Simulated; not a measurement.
Input file:

```
crystal:
  lattice:
    - [3.5016248082, 0.0, 0.0]
    - [-1.7508124041, 3.0324960384, 0.0]
    - [0.0, 0.0, 5.802402218]
  atoms:
    - { symbol: Zn, position: [0.3333333333, 0.6666666667, 0.0019944007] }
    - { symbol: Zn, position: [0.6666666667, 0.3333333333, 0.5019944007] }
    - { symbol: S, position: [0.3333333333, 0.6666666667, 0.3730055993] }
    - { symbol: S, position: [0.6666666667, 0.3333333333, 0.8730055993] }
basis:
  ecutwfc: 420
kpoints:
  mp_grid: { grid: [12, 12, 6] }
hamiltonian:
  xc: pbe
scf:
  occupations: { method: gaussian, width: 0.02 }
output:
  forces: true
  stress: true
  eigenvalues: true
  write_density: true
  write_potential: true
  elf: true
  volumetric_format: npy
relax:
  adjacent_minimum: "off"
  f_tol: 0.008
  max_steps: 50
  cell: { stress_tol: 0.08, p_target: 40.0 }
```

Launched as:

```sh
dft run input.yaml --threads 1 --pin off --max-ram 2560MiB --backend cpu --events-out ev --progress --plain --runs-dir out
```

Below, planes, directions and counts refer to the conventional cell (a = 3.45 Å, b = 3.45 Å, c = 5.82 Å, α = 90.00°, β = 90.00°, γ = 120.00°).

The fields are those of the run's last geometry, not of the input's.

Space group P6₃mc; a cell that goes back to a database of computed crystals (as listed there, or changed since), not necessarily the ambient phase; computed pressure about 40 GPa in this cell.

Computed with DFT PBE, scalar-relativistic, plane waves, PAW.

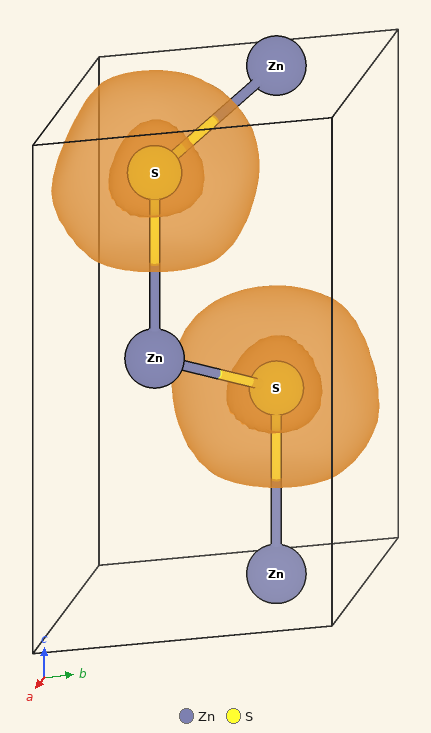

ZnS. Isosurface of the electron localisation function at 0.65 (orange), seen slightly off an axis. Core shells and regions of very low density are left out. Sticks mark near contacts.

In a PAW calculation such maps are meaningful between the atoms, not at the nuclei.

> Where are the electrons localised?

The ELF exceeds this value in two regions wrapped around S (the valence shell of each), counted in one cell of 4 atoms. Regions shared between cells count once.

Values along some short contacts:
Zn–S (2.13 Å): the ELF peaks at about 0.90 in the valence shell of S, 0.8 Å from its nucleus, and is about 0.60 at the midpoint.

The run behind this (4 atoms in its input) took 37 s on one thread of Intel Xeon 6975P-C (Granite Rapids), with a peak memory of 0.48 GiB. The host was shared with other jobs. The program was a development build.
